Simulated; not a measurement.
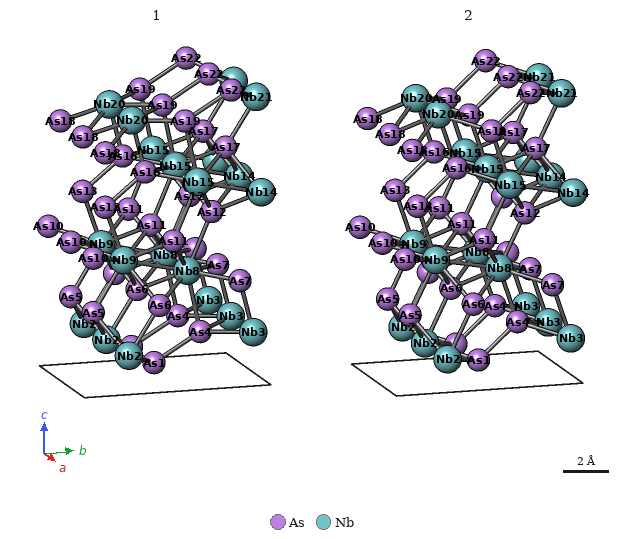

Two geometries of a slab of composition Nb$_{4}$As$_{7}$ (cut from the C2/m phase), drawn at one scale. One is the start of a relaxation, the other its converged end. The picture is a ball-and-stick view of the 2 × 1 repeat of the cell, outlined in the plane, without the vacuum (origin shifted), seen slightly off an axis.

Theory: DFT PBE, scalar-relativistic, plane waves, PAW. (plane-wave cutoff 420 eV; k-point mesh 10 × 4 × 1; occupations gaussian; smearing width 0.1 eV; no spin polarisation; dipole correction; atoms relaxed in a fixed cell; force threshold 0.02 eV/Å; at most 60 steps)

> Which one is relaxed?

Structure 1 is the relaxed one. Case: (1 0 -1) slab, atoms relaxed. The slab is the (1 0 -1) face of NbAs2. The energy falls by 1.023 eV per cell of the calculation in 8 accepted moves (9 points after the start). The largest force component goes from 1.3 to 0.0044 eV/Å. The line search rejected the trial step at point 5 of the run, counted from 0. The largest moves relative to the layer's centre, 0.60 Å, are those of As1 and As22. As1 goes at 82° to the normal (−c side). Largest moves by element: As 0.60 Å, Nb 0.40 Å. The cell stays as it was. Near-neighbour distances that change, for instance: As16–As19 2.864 → 3.420 Å, As4–Nb8 2.692 → 2.930 Å, As16–Nb20 2.692 → 2.509 Å, As11–Nb15 2.755 → 2.903 Å. Among the angles between lasting bonds that change: Nb15–As19–Nb20 115.5° → 94.6°, As18–Nb20–As19 142.2° → 162.1°, As16–Nb20–As19 64.5° → 83.6°.

The PBE relaxation behind this (22 atoms in its input) took 32 min (wall time) on 2 threads of Intel Xeon Platinum 8488C (Sapphire Rapids), with a peak memory of 3.1 GiB. Launch command: `dft run input.yaml --threads 2 --pin off --max-ram 5120MiB --backend cpu --events-out ev --progress --plain --runs-dir out`. The host was shared, and the program was a development build.
